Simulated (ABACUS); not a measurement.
```yaml
crystal:
  lattice:
    - [4.07000, 0.00000, 0.00000]
    - [0.00000, 4.07000, 0.00000]
    - [0.00000, 0.00000, 4.07000]
  atoms:
    - { symbol: Au, position: [0.00000, 0.00000, 0.00000] }
    - { symbol: Au, position: [0.50000, 0.50000, 0.00000] }
    - { symbol: Au, position: [0.50000, 0.00000, 0.50000] }
    - { symbol: Au, position: [0.00000, 0.50000, 0.50000] }
```

Space group Fm-3m; computed pressure about 11 GPa in this cell.

Method: Kohn-Sham DFT of a periodic cell, PBE, PseudoDojo NC SR 0.4.1 PBE standard in ABACUS 3.10.1.

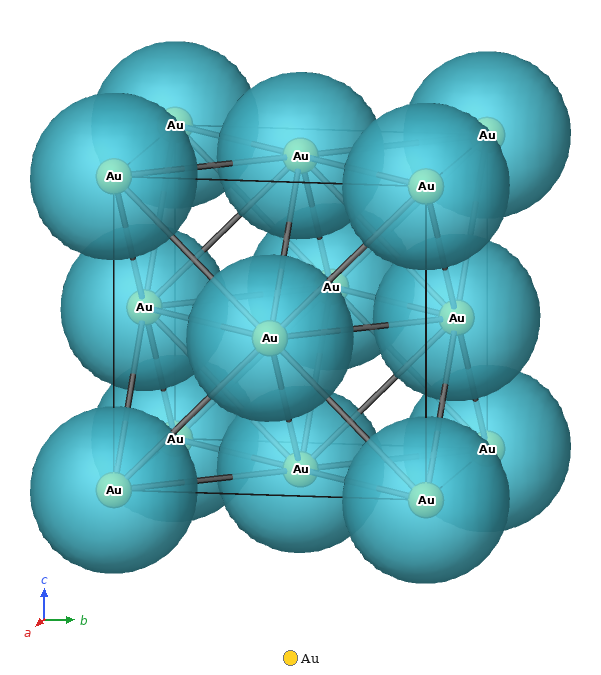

Au. Isosurface of the valence pseudo-density at 0.6 e/Å³ (cyan), seen slightly off an axis. Sticks mark near contacts.

Core electrons are replaced by pseudopotentials, and the valence fields are smoothed inside the atomic spheres.

> Which contacts does the surface bridge?

At this value the density breaks into separate islands; it holds about 80 % of the electrons treated as valence. It bridges none of the near contacts. It is pinched off along the shortest Au–Au (2.88 Å) contacts. On the grid the lowest density along these lines, outside the cores, is 0.29 e/Å³ (Au–Au, 2.88 Å).

Run time: the PBE single point behind this took 4 s of wall time on 4 MPI ranks of AMD EPYC 7B13 (Zen 3). Command: `OMP_NUM_THREADS=1 mpirun -np 4 abacus > log`. The host was shared with other jobs.
